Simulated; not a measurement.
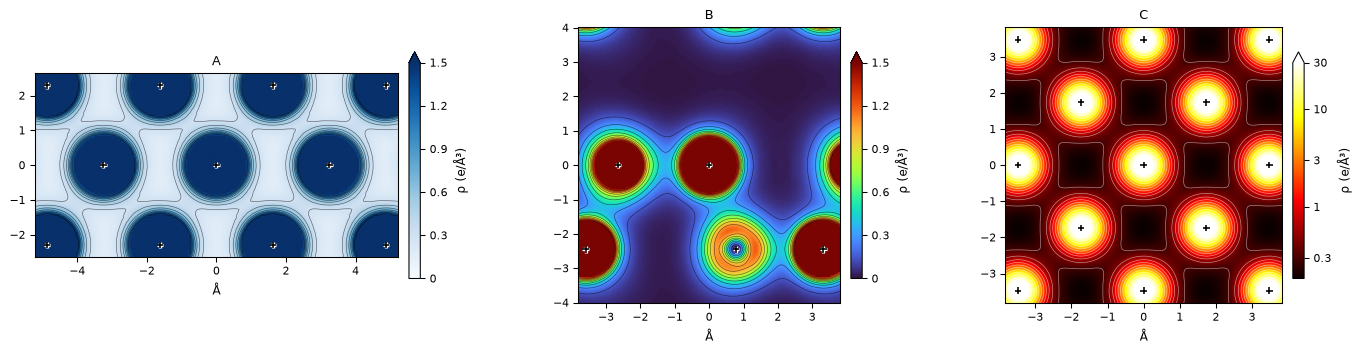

The valence charge density (pseudo) of 3 systems, each on a plane through atoms (crosses mark nuclei in the plane).

The calculation used Kohn-Sham DFT of a periodic cell, PBEsol, built-in PAW.

System 1: Ni, the (001) plane of the conventional cell. Space group Fm-3m; a structure from a database of computed crystals, not necessarily the ambient phase; computed pressure about −2 GPa in this cell; spin-polarised.

```cif
data_structure
_symmetry_space_group_name_H-M 'P 1'
_symmetry_Int_Tables_number 1
_cell_length_a 3.4751
_cell_length_b 3.4751
_cell_length_c 3.4751
_cell_angle_alpha 90.000
_cell_angle_beta 90.000
_cell_angle_gamma 90.000
_cell_volume 41.97
loop_
_atom_site_label
_atom_site_type_symbol
_atom_site_fract_x
_atom_site_fract_y
_atom_site_fract_z
_atom_site_occupancy
Ni1 Ni 0.00000 0.00000 0.00000 1
Ni2 Ni 0.50000 0.50000 0.00000 1
Ni3 Ni 0.50000 0.00000 0.50000 1
Ni4 Ni 0.00000 0.50000 0.50000 1
```

System 2: Cd₂SeS, the (110) plane of the conventional cell. Space group P3m1; a structure from a database of computed crystals, not necessarily the ambient phase.

```xyz
4
Lattice="4.2396 0.0000 0.0000 -2.1198 3.6716 0.0000 0.0000 0.0000 6.9132" Properties=species:S:1:pos:R:3 pbc="T T T"
Cd    0.0000    2.4477    0.0666
Cd    0.0000    0.0000    3.3890
Se    0.0000    2.4477    4.3259
S     0.0000    0.0000    0.8460
```

System 3: Au, the (101̄) plane of the conventional cell. Space group Im-3m; a structure from a database of computed crystals, not necessarily the ambient phase.

```yaml
crystal:
  lattice:
    - [3.24688, 0.00000, 0.00000]
    - [0.00000, 3.24688, 0.00000]
    - [0.00000, 0.00000, 3.24688]
  atoms:
    - { symbol: Au, position: [0.00000, 0.00000, 0.00000] }
    - { symbol: Au, position: [0.50000, 0.50000, 0.50000] }
```

Match each panel to its system.

Panel A is system 3, Au: the plane holds Au. Au–Au (2.81 Å): the density is about 0.33 e/Å³ at the midpoint. Panel B is system 2, Cd₂SeS: the plane holds Cd, Se and S. Cd–S (2.54 Å): the density is about 0.41 e/Å³ at the midpoint. Panel C is system 1, Ni: the plane holds Ni. Ni–Ni (2.46 Å): the density is about 0.34 e/Å³ at the midpoint.

Time and hardware: 3 timed runs behind this (PBEsol single point) took 1.3 to 8.3 s of wall time each, on 1 to 2 threads of AMD EPYC 7R43 (Zen 3) or Intel Xeon at 2.3 GHz. Launch command of the longest: `dft run input.yaml --threads 1 --pin off --max-ram 3584MiB --backend cpu --events-out ev --progress --plain --runs-dir out`. The hosts were shared with other jobs. The program was a development build.
